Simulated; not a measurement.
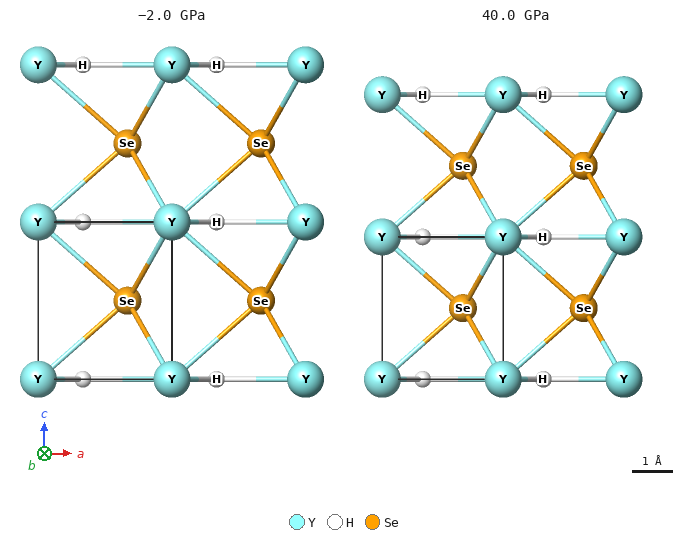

Crystalline YHSe (set up in P-6m2), relaxed (cell and atoms) at several target pressures. The picture shows the first and the last member. A ball-and-stick model of the cell of the calculation, repeated 2 × 1 × 2 with one cell outlined, seen along the b axis.

Computed with an electronic-structure code: DFT PBE, scalar-relativistic, plane waves, PAW. Settings: plane-wave cutoff 420 eV; k-point mesh 9 × 9 × 8; occupations gaussian; smearing width 0.02 eV; no spin polarisation; cell and atoms relaxed; force threshold 0.008 eV/Å.

```csv
pressure (GPa),volume (Å³/atom),a (Å),c (Å),band gap (eV)
−2.0,17.131,3.876,3.951,1.54
0.0,16.710,3.844,3.917,1.54
2.0,16.327,3.815,3.886,1.54
5.0,?,?,?,?
10.0,15.130,3.720,3.788,1.53
20.0,14.080,3.631,3.699,1.52
40.0,12.677,3.504,3.576,1.49
```

### One row is withheld. What does the calculation give there?

Murnaghan's form V = V₀(1 + B′P/B₀)^(−1/B′), with V₀ = 16.710 Å³ from the row at zero pressure, fits the other rows with B₀ = 83.7 GPa and B′ = 3.67 (largest miss 0.005 Å³). At 5.0 GPa it gives 16.710 × (1 + 3.67 × 5.0/83.7)^(−1/3.67) = 15.831 Å³ per atom. The calculation gives 15.824 Å³/atom (a = 3.776 Å, c = 3.845 Å). The estimate is 0.007 Å³/atom too high. For the gap a parabola through the rows 0.0, 2.0, 10.0 gives 1.54 eV, and the calculation 1.53 eV (semilocal gaps, lower than measured ones as a rule). From the first member to the last: Y–Y 3.951 → 3.576 Å, Y–Y 3.876 → 3.504 Å, Se–Y 2.985 → 2.700 Å.

The whole series:

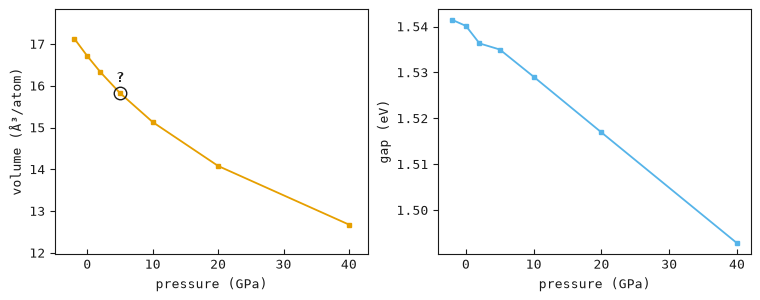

Time and hardware: 7 of the runs behind this (inputs of 3 atoms) needed 7.5 to 42 s of wall time each (median 38 s), on 1 to 4 threads of Arm Neoverse V2 (where recorded). For example: PBE cell relaxation, 7.5 s on 4 threads. Some hosts were shared, so the times are rough. The program was a development build.
